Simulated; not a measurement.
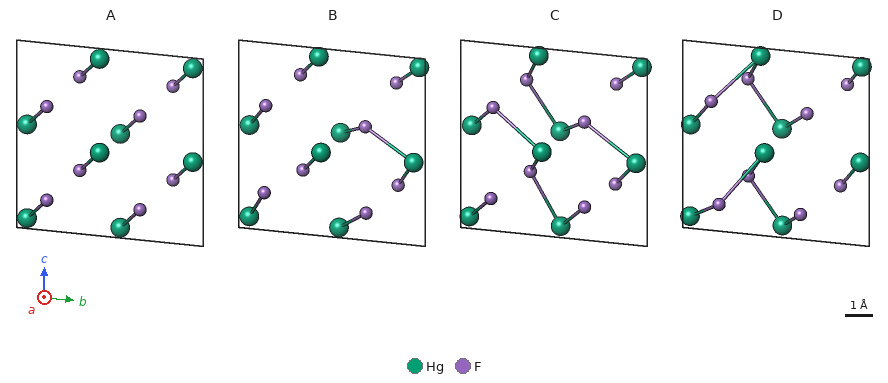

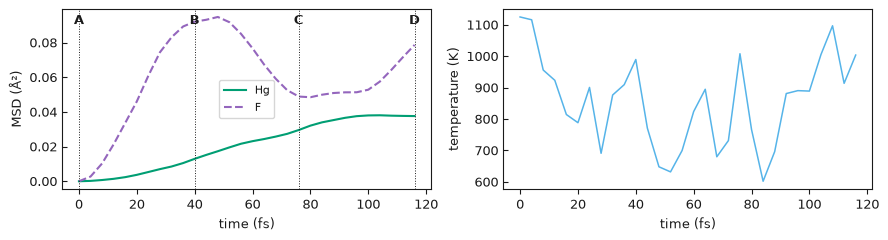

First-principles dynamics of a 16-atom cell of HgF (set up in I4/mmm), 116 fs long. Frames (A at 0 fs, B at 40 fs, C at 76 fs, D at 116 fs) and the history of the run. Style: ball-and-stick. Shown: the simulation cell, along the a axis. Bonds to atoms that aren't drawn are left out.

Level of theory: DFT PBE+D3(BJ), scalar-relativistic, plane waves, PAW. Settings: plane-wave cutoff 420 eV; k-point mesh 2 × 2 × 2; Fermi-Dirac smearing 0.103 eV; volume 1.04 times that of the reference crystal; Langevin thermostat (NVT); set temperature 1200 K; time step 4 fs; friction 0.02 per fs.

**What do the frames and curves show?**

The mean temperature in the second half is 859 K (standard deviation 136 K). The potential energy in the second half lies on average 15.4 meV per atom above the first frame. The mean pressure there is 2.1 GPa. Root-mean-square distances from the starting positions over the second half, with the common drift of all atoms taken out: F 0.24 Å, Hg 0.18 Å. The run lasts only 116 fs, too short to tell vibration from diffusion. The time step of 4 fs is long for the fastest vibrations here (lightest element fluorine).

The PBE+D3(BJ) dynamics run behind this (16 atoms in its input) took 4 min (wall time) on 4 threads (processor not recorded). The command was `dft run input.yaml --threads 4 --pin off --max-ram 5120MiB --backend cpu --events-out ev --progress --plain --runs-dir out`. The program was a development build.
